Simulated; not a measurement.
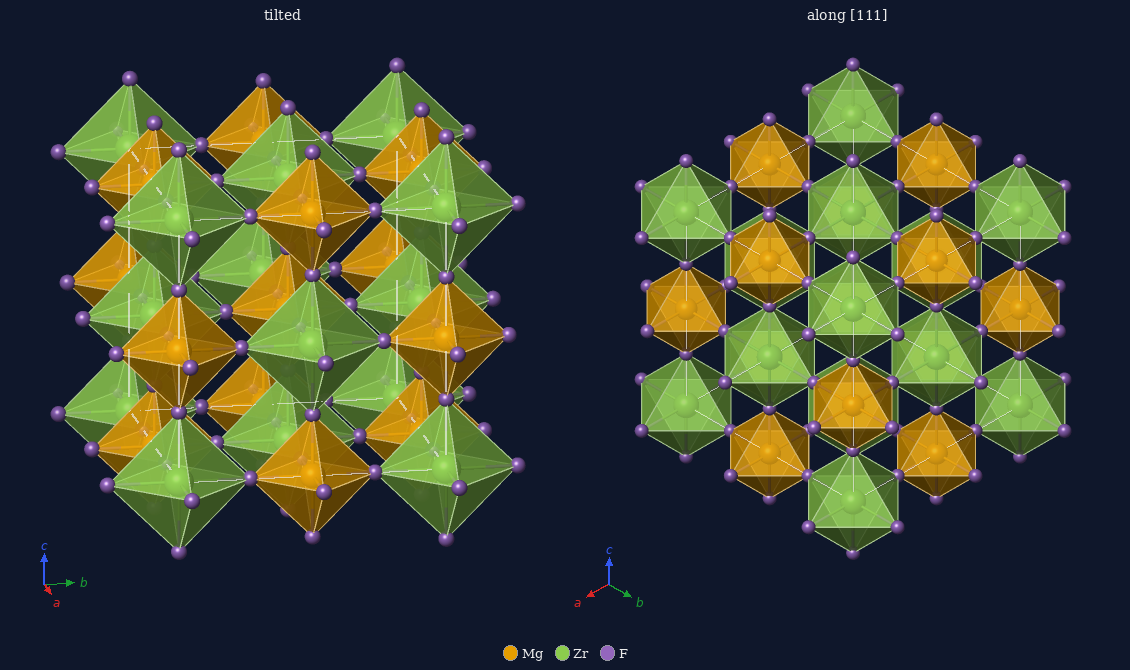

The image is a polyhedral drawing of a crystal, viewed slightly off an axis and along [111]. The conventional unit cell is outlined; an atom on or near a face, edge or corner is repeated at each equivalent position. Some atoms of the next cells are drawn as well. Cell: a = 7.961 Å, b = 7.961 Å, c = 7.961 Å, α = 90.00°, β = 90.00°, γ = 90.00°.

What structure is drawn here?

- The stoichiometry is MgZrF₆.
- It is face-centred cubic, space group Fm-3m (No. 225).
- Counting shared atoms by their share gives 4 Mg, 4 Zr, 24 F, or 32 atoms.
- The polyhedra are MgF6 octahedra and ZrF6 octahedra; they share corners.
- Around each Mg lie six F in an octahedral arrangement at about 1.9 Å. Each Zr is bonded to six F in an octahedral arrangement at about 2.1 Å. About every F there is one Mg and one Zr in a nearly linear arrangement (about 1.9 Å to Mg, 2.1 Å to Zr).
- The bonds build a three-dimensional framework.

The structure was taken from a structure listed in the Materials Project. The cell was then strained or its atoms displaced on purpose. An electronic-structure calculation with the program was run on it.

At this level of theory the cell isn't at rest (force components up to 3.3 eV/Å), so its distances can differ from those at equilibrium, the more so the softer the solid.

Cost: the PBEsol single point behind this (8 atoms in its input) took 4.3 s on one thread of Arm Neoverse V1, with a peak memory of 0.39 GiB. Command: `dft run input.yaml --threads 1 --pin off --max-ram 2560MiB --backend cpu --events-out ev --progress --plain --runs-dir out`. The host was shared, and the program was a development build.
